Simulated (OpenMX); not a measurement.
## A series of single points on NaTiO2

System: NaTiO2 (R-3m, 4 atoms in the cell).
Method: Kohn-Sham DFT of a periodic cell, LDA, OpenMX 2013 LDA set, no spin polarisation (OpenMX 3.8.5).

The 7 runs differ only in the geometry, by an even scaling of the cell at fixed fractional positions. The structure derives from a Materials Project entry.

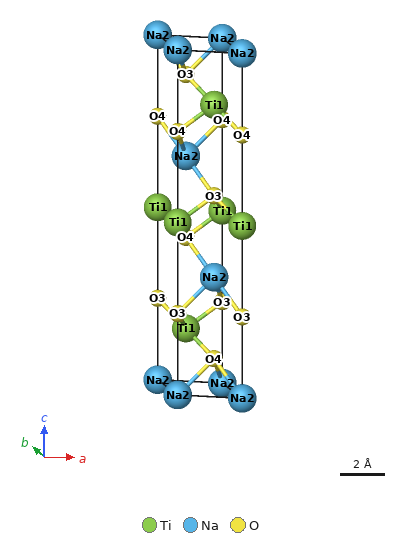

Figure 1. The structure of run 4 (ball-and-stick view of the cell 3 times as large as that of the calculation, set on its symmetry axes, seen slightly off an axis; atoms are numbered from 1 in the order of the input). An atom can appear more than once, as a periodic image.

**Input of run 4**
```
System.CurrrentDirectory             ./
System.Name                          NaTiO2
DATA.PATH                            ./DFT_DATA13
level.of.stdout                      1
level.of.fileout                     0
Species.Number                       3
<Definition.of.Atomic.Species
  Ti  Ti7.0-s3p2d2           Ti_CA13
  Na  Na9.0-s3p2d1           Na_CA13
  O   O6.0-s2p2d1            O_CA13
Definition.of.Atomic.Species>

Atoms.Number                         4
Atoms.SpeciesAndCoordinates.Unit     FRAC
<Atoms.SpeciesAndCoordinates
    1  Ti    0.5000000000    0.5000000000    0.5000000000   6.000  6.000
    2  Na    0.0000000000    0.0000000000    0.0000000000   4.500  4.500
    3  O     0.2361963900    0.2361963900    0.2361963900   3.000  3.000
    4  O     0.7638036100    0.7638036100    0.7638036100   3.000  3.000
Atoms.SpeciesAndCoordinates>

Atoms.UnitVectors.Unit               Ang
<Atoms.UnitVectors
     1.5065914500    0.8698309792    5.3990454898
    -1.5065914500    0.8698309792    5.3990454898
     0.0000000000   -1.7396619584    5.3990454898
Atoms.UnitVectors>

scf.XcType                           LDA
scf.SpinPolarization                 off
scf.ElectronicTemperature            580.226
scf.energycutoff                     500.0
scf.maxIter                          100
scf.EigenvalueSolver                 band
scf.Kgrid                            11 11 11
scf.Mixing.Type                      rmm-diisk
scf.Init.Mixing.Weight               0.05
scf.Min.Mixing.Weight                0.001
scf.Max.Mixing.Weight                0.3
scf.Mixing.History                   25
scf.Mixing.StartPulay                8
scf.criterion                        1.0e-8
scf.stress.tensor                    on
MD.Type                              nomd
Band.dispersion                      on
Band.Nkpath                          9
<Band.kpath
   13   0.000000  0.000000  0.000000    0.500000  0.000000  0.000000  G L
    8   0.500000  0.000000  0.000000    0.500000  0.183971 -0.183971  L B1
   14   0.816029  0.500000  0.183971    0.500000  0.500000  0.500000  B Z
    6   0.500000  0.500000  0.500000    0.000000  0.000000  0.000000  Z G
   15   0.000000  0.000000  0.000000    0.341985  0.000000 -0.341985  G X
    7   0.658015  0.341985  0.000000    0.500000  0.500000  0.000000  Q F
    4   0.500000  0.500000  0.000000    0.658015  0.658015  0.183971  F P1
   12   0.658015  0.658015  0.183971    0.500000  0.500000  0.500000  P1 Z
    4   0.500000  0.000000  0.000000    0.816029  0.341985  0.341985  L P
Band.kpath>
```

Command:
```bash
openmx NaTiO2.dat -nt 1 > NaTiO2.std
```

Run 3 has the same physical settings and fractional positions; its lattice vectors (Å) are:
```
   1.496480    0.863993    5.362809
  -1.496480    0.863993    5.362809
   0.000000   -1.727986    5.362809
```

**Results, with one run withheld**

```tsv
run	volume per atom (Å³)	free energy per atom, from the lowest run given (meV)
1	9.976	0.00
2	10.188	0.14
3	10.401	?
4	10.613	14.71
5	10.825	28.07
6	11.038	44.99
7	11.250	65.07
```

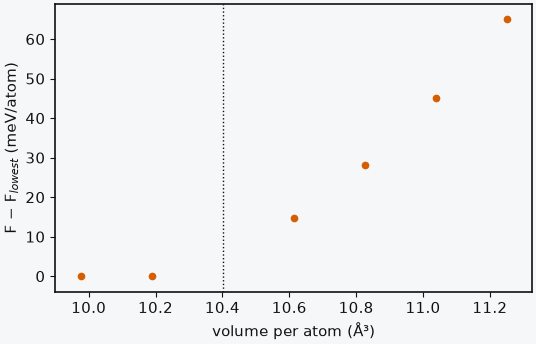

Figure 2. Free energy per atom of the runs given; the dotted line marks run 3.

Estimate the energy of run 3 from the others.

A cubic polynomial in V^(−2/3) (the Birch–Murnaghan form), fitted to the 6 runs given, misses them by at most 0.03 meV per atom. With x = V^(−2/3) − 0.20681 Å⁻², it reads F = 15.775 − 4307 x + 2.8239e+05 x² + 1.7081e+05 x³ (meV per atom). At run 3 it gives 5.25 meV per atom, and the run itself gives 5.23. The fit has its minimum at 10.074 Å³ per atom, where V d²F/dV² gives 186 GPa. Cell shape and fractional positions are held, so this is the stiffness under even scaling; the relaxed bulk modulus wasn't computed.

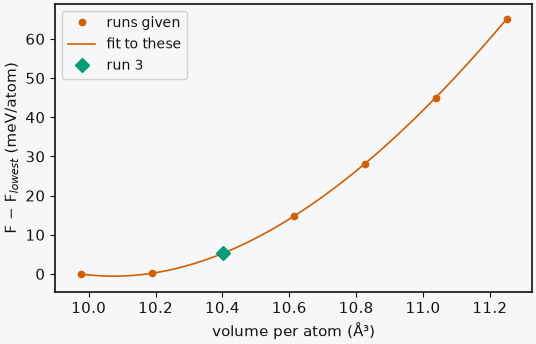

Figure 3. The fit and the withheld run.

**Some lines of the output (run 3)**
```
[...]
  Cell_Volume =    280.750920966110 (Bohr^3)
        Total energy (Hartree) at MD = 1
   kloop=0
   kloop=1
   kloop=665
```

Notes: The cell holds an odd number of electrons but the run has no spin polarisation. With a small basis of atomic orbitals these values can differ much from converged plane-wave results.

Wall times with 4 atoms in the input: LDA single point (6 runs), 4.9 to 5.5 min each; LDA band structure, 5.5 min. They ran on one thread of Arm Neoverse V1. This isn't a like-for-like benchmark. The hosts were shared with other jobs, which can slow a run.
